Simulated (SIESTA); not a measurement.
# A series of single points on CuPt

System: CuPt (R-3m, 2 atoms in the cell).
Method: Kohn-Sham DFT of a periodic cell, PBEsol, PseudoDojo 0.4 standard, converted to PSML, no spin polarisation (SIESTA 5.4.2).

The 7 runs differ only in the geometry, by an even scaling of the cell at fixed fractional positions. The structure derives from a Materials Project entry.

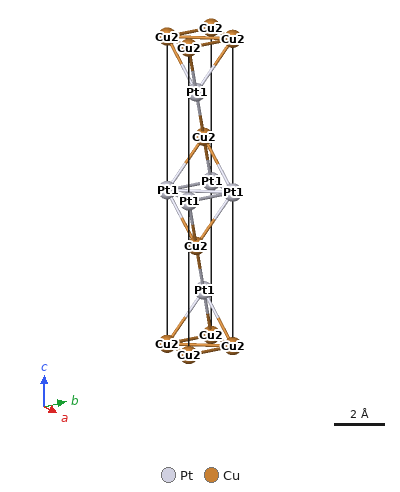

Figure 1. The structure of run 4 (ball-and-stick view of the cell 3 times as large as that of the calculation, set on its symmetry axes, seen slightly off an axis; atoms are numbered from 1 in the order of the input). An atom can appear more than once, as a periodic image.

**Input of run 4**
```
SystemName                      CuPt
SystemLabel                     CuPt
NumberOfSpecies                 2
NumberOfAtoms                   2
%block ChemicalSpeciesLabel
  1  78 Pt
  2  29 Cu
%endblock ChemicalSpeciesLabel

LatticeConstant                 1.0 Ang
%block LatticeVectors
     1.3622969706     0.7865225227     4.2444549900
    -1.3622969706     0.7865225227     4.2444549900
     0.0000000000    -1.5730450454     4.2444549900
%endblock LatticeVectors
AtomicCoordinatesFormat         Fractional
%block AtomicCoordinatesAndAtomicSpecies
     0.5000000000     0.5000000000     0.5000000000  1  Pt
     0.0000000000     0.0000000000     0.0000000000  2  Cu
%endblock AtomicCoordinatesAndAtomicSpecies

%block kgrid.MonkhorstPack
   11   0   0  0.0
    0  11   0  0.0
    0   0  11  0.0
%endblock kgrid.MonkhorstPack
XC.Functional                   GGA
XC.Authors                      PBEsol
PAO.BasisSize                   DZP
PAO.EnergyShift                 0.003 Ry
Mesh.Cutoff                     800 Ry
OccupationFunction              FD
ElectronicTemperature           0.05 eV
MaxSCFIterations                120
SCF.MustConverge                false
SCF.Mixer.Method                Pulay
SCF.Mixer.Weight                0.25
SCF.Mixer.History               8
SCF.DM.Tolerance                5.0e-05
SCF.H.Tolerance                 1.0e-03 eV
WriteForces                     true
Charge.Mulliken                 end
%block PAO.Basis
  Pt 5
  n=5 0 2
    2.732 0.000
  n=6 0 2
    7.268 0.000
  n=5 1 2
    3.260 0.000
  n=6 1 1
    7.268
  n=5 2 2
    5.669 0.000
  Cu 5
  n=3 0 2
    2.374 0.000
  n=4 0 2
    7.224 0.000
  n=3 1 2
    2.662 0.000
  n=4 1 1
    7.224
  n=3 2 2
    4.908 0.000
%endblock PAO.Basis
```

Command:
```bash
siesta < CuPt.fdf > CuPt.out 2>&1
```

Run 6 differs from it as follows:
```diff
-     1.3622969706     0.7865225227     4.2444549900
-    -1.3622969706     0.7865225227     4.2444549900
-     0.0000000000    -1.5730450454     4.2444549900
+     1.3802239866     0.7968726902     4.3003094872
+    -1.3802239866     0.7968726902     4.3003094872
+     0.0000000000    -1.5937453804     4.3003094872
```

**Results, with one run withheld**

| run | volume per atom (Å³) | free energy per atom, from the lowest run given (meV) | pressure (GPa) |
| --- | --- | --- | --- |
| 1 | 12.825 | 25.89 | 13.78 |
| 2 | 13.098 | 7.86 | 7.46 |
| 3 | 13.371 | 0.00 | 2.02 |
| 4 | 13.644 | 0.54 | −2.40 |
| 5 | 13.916 | 8.25 | −6.61 |
| 6 | 14.189 | ? | ? |
| 7 | 14.462 | 43.45 | −13.64 |

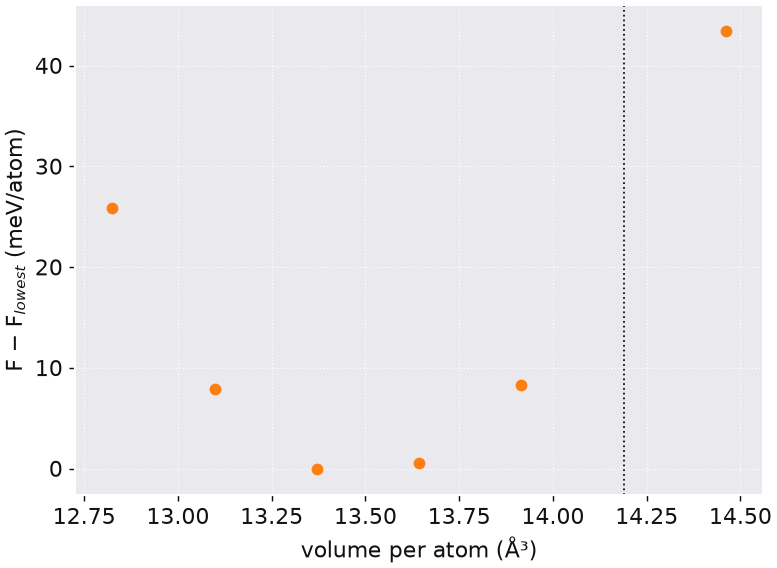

Figure 2. Free energy per atom of the runs given; the dotted line marks run 6.

Estimate the energy of run 6 from the others.

A cubic polynomial in V^(−2/3) (the Birch–Murnaghan form), fitted to the 6 runs given, misses them by at most 0.15 meV per atom. With x = V^(−2/3) − 0.17607 Å⁻², it reads F = −0.74208 − 566.95 x + 7.1046e+05 x² + 2.7531e+06 x³ (meV per atom). At run 6 it gives 23.00 meV per atom, and the run itself gives 22.87. The slope of the fit gives a pressure −dF/dV of −10.36 GPa there, and the run prints −10.42 GPa. The two needn't agree exactly: the fit is approximate, and the printed stress carries an error of its own. The fit has its minimum at 13.490 Å³ per atom, where V d²F/dV² gives 235 GPa. Cell shape and fractional positions are held, so this is the stiffness under even scaling; the relaxed bulk modulus wasn't computed.

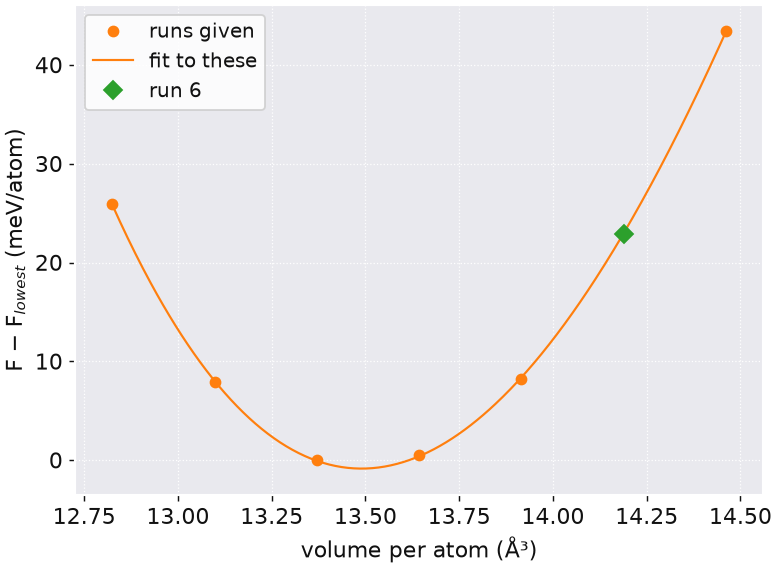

Figure 3. The fit and the withheld run.

**Some lines of the output (run 6)**
```
[...]
outcell: Cell volume (Ang**3)        :     28.3785
stepf: Fermi-Dirac step function
siesta: Etot    =     -8678.116444
siesta: FreeEng =     -8678.150453
        iscf     Eharris(eV)        E_KS(eV)     FreeEng(eV)     dDmax    Ef(eV) dHmax(eV)
siesta: E_KS(eV) =            -8707.4544
siesta: E_KS - E_eggbox =     -8707.4544
siesta: Etot    =     -8707.454390
siesta: FreeEng =     -8707.462928
siesta:         Fermi =      -3.391700
siesta: Cell volume =         28.378503 Ang**3
    Orbital volume contribution        =           1.723280 eV
```

Notes: Points of doubt noted for this run: mulliken charges of long orbitals. Spin–orbit coupling is left out, which matters for Pt. With a small basis of atomic orbitals these values can differ much from converged plane-wave results.

Time and hardware: 7 timed runs behind this (PBEsol single point; inputs of 2 atoms) needed 2.1 to 2.6 min of wall time each (median 2.4 min), on one thread of Intel Xeon Platinum 8488C (Sapphire Rapids). The hosts were shared with other jobs, which can slow a run.
